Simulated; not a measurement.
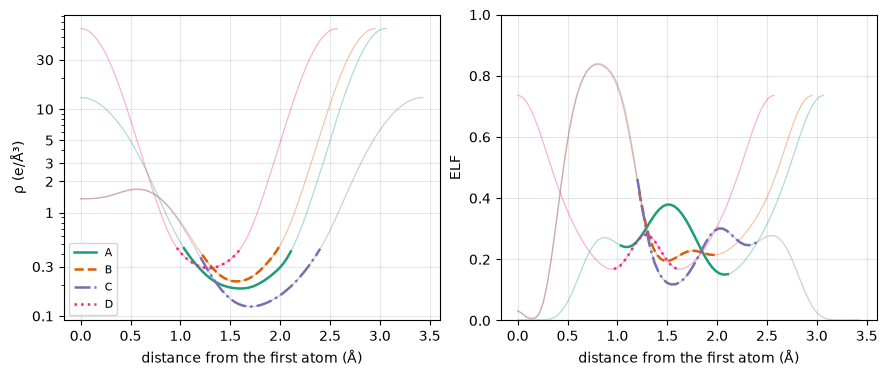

*La$_{2}$InNi$_{2}$. Valence charge density (pseudo) and ELF along straight lines between neighbouring atoms. Thin, pale parts lie inside the atomic spheres.*

Space group P4/mbm; a cell that goes back to a database of computed crystals (as listed there, or changed since), not necessarily the ambient phase; computed without spin polarisation.

These are results of DFT PBE, scalar-relativistic, plane waves, PAW, not measurements.

In a PAW calculation such maps are meaningful between the atoms, not at the nuclei.

Which curve belongs to which contact (In–Ni, La–In, La–Ni and Ni–Ni)? The first atom named is at distance zero.

Curve A: In–Ni (3.07 Å): ρ at the midpoint is about 0.19 e/Å³; the ELF is about 0.40 at the midpoint. Curve B: La–Ni (2.95 Å): ρ is about 0.22 e/Å³ halfway; the ELF is about 0.20 at the midpoint; no shared electron pair shows on this line. Curve C: La–In (3.43 Å): ρ at the midpoint is about 0.12 e/Å³; the ELF is about 0.15 at the midpoint; no shared electron pair shows on this line. Curve D: Ni–Ni (2.57 Å): ρ at the midpoint is about 0.29 e/Å³; the ELF is about 0.30 at the midpoint (no shared electron pair shows on this line).

A run of the PBE cell relaxation behind this (10 atoms in its input) needed 61 s (wall time) on 4 threads of AMD EPYC 9B45 (Zen 5), with a peak memory of 1.5 GiB. Launch command: `dft run input.yaml --threads 4 --pin off --max-ram 10240MiB --backend cpu --events-out ev --progress --plain --runs-dir out`. The host was shared with other jobs. The program was a development build.
